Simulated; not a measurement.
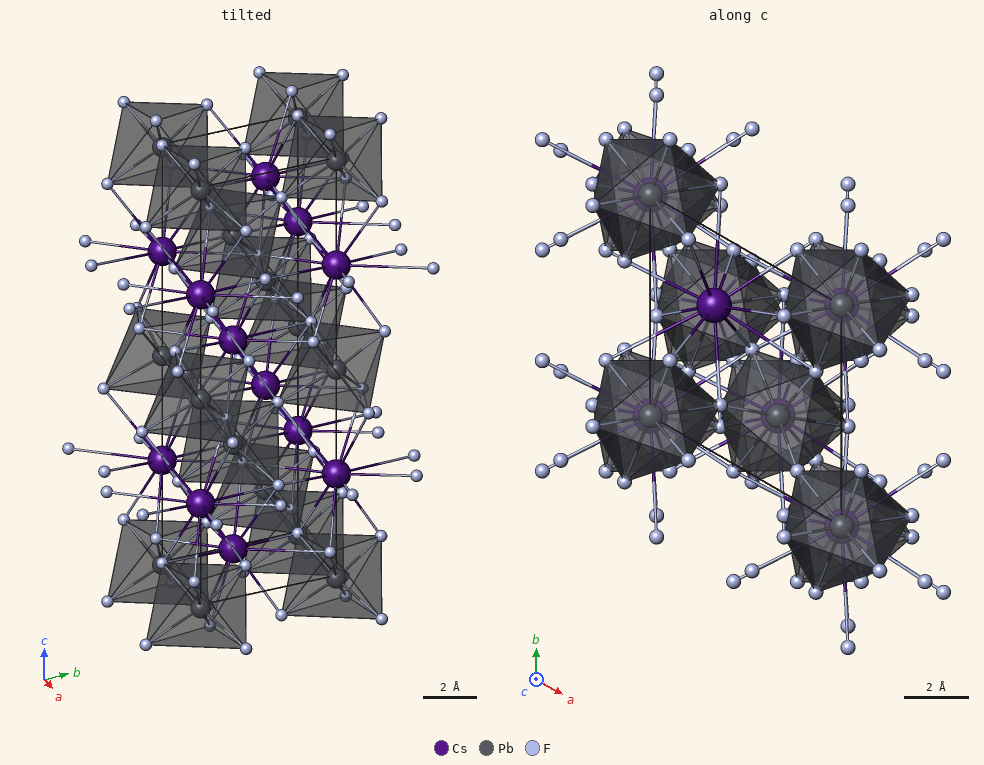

The crystal in a polyhedral representation, seen slightly off an axis and along the c axis. Thin lines show the conventional unit cell, with boundary atoms drawn in all their periodic places. A few atoms beyond the faces are included. Cell: a = 6.94 Å, b = 6.94 Å, c = 16.33 Å, α = 90.00°, β = 90.00°, γ = 120.00°.

The picture shows a structure as deposited in the Crystallography Open Database, scaled to 103.9 % of the listed volume; the geometry isn't optimised. It was run through an electronic-structure code as a DFT input.

> In words:

Chemical formula CsPbF3. The structure has R3c (No. 161) symmetry and a rhombohedral (trigonal R) lattice. One cell contains 6 Cs, 6 Pb, 18 F, 30 atoms in all. The polyhedra are PbF6 octahedra; they share corners. Around each Cs lie twelve F at about 3.1 to 3.8 Å. About every Pb there are six F in a distorted octahedral arrangement at about 2.4 to 2.5 Å. F bonds to four Cs and two Pb in a distorted octahedral arrangement (about 3.1 to 3.8 Å to Cs, 2.4 to 2.5 Å to Pb). The bonds build a three-dimensional framework.

Run with DFT, PAW plane waves, PBE and these settings: plane-wave cutoff 420 eV, k-points about 0.22 Å⁻¹ apart, Gaussian smearing of 0.015 eV, no spin polarisation.

> Classify it as metallic or gapped, with the value.

An insulator at this level, with a gap of 3.50 eV on the k-mesh.

> What are the atomic charges by Bader's partition?

Cs +0.90 e; Pb +1.52 e; F -0.81 e.

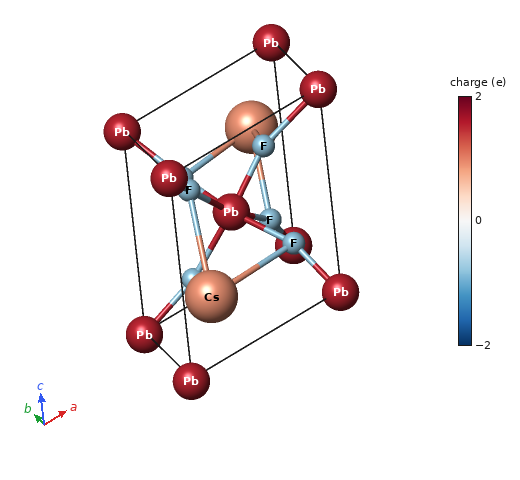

The atoms coloured by those charges. The run's cell of 10 atoms is drawn, so axes and origin can differ from the first picture.

> Does this geometry sit at a stationary point of the energy?

No. The largest force is 0.08 eV/Å, on F. The pressure is 1.0 GPa, so the cell would expand.

Run time: the run behind this (10 atoms in its input) took 2.2 min on one thread (processor not recorded). The program was a development build.
